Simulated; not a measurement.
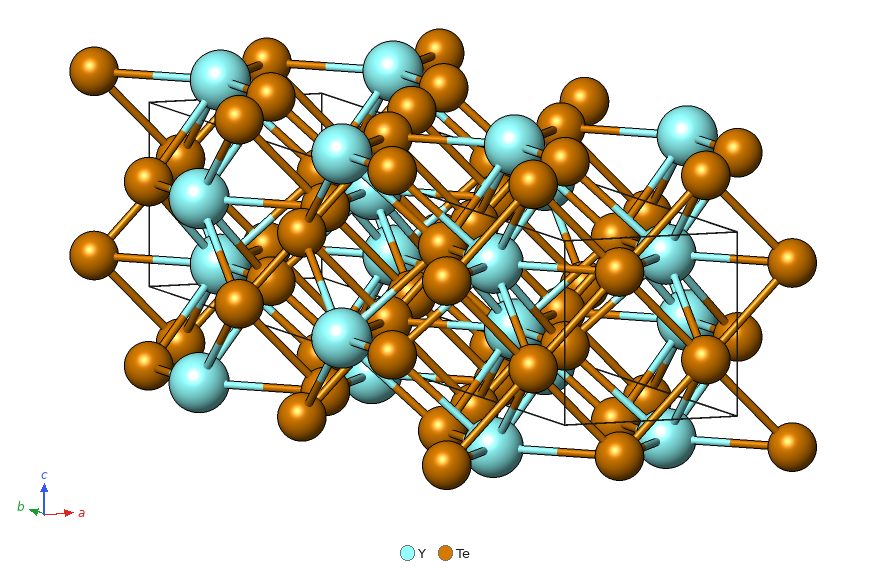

View slightly off an axis, drawn as a ball-and-stick model. One conventional unit cell is framed, with atoms on its boundary repeated. Bonds that leave the box are completed with the atoms at their other ends.

Cell parameters: a = 4.337 Å, b = 26.363 Å, c = 4.338 Å, α = 90.00°, β = 90.00°, γ = 90.00°.

The composition is YTe₃.

Question: What are the crystal system and the lattice centring?

Answer: Base-centred orthorhombic.

Question: Space group?

Answer: Cmcm (No. 63), with Y on 4c, Te on 4c, Te on 4c and Te on 4c.

Question: What does the coordination shell of Y look like?

Answer: Nine Te at about 3.2 to 3.3 Å.

Question: What kind of network do the bonds form?

Answer: The contacts within bonding distance build YTe3 layers parallel to (010).

The model was built from a structure based on an entry of the Materials Project. Earlier steps of the study, as a rule a relaxation of our own, may have changed the cell and positions, so they can lie some per cent off the listed ones. It went into a calculation with the program.

Run time: the PBE+D3(BJ) single point behind this (8 atoms in its input) took 6.8 s (wall time) on 2 threads of Intel Xeon Platinum 8488C (Sapphire Rapids), with a peak memory of 0.75 GiB. The host was shared, so the time is rough. The program was a development build.
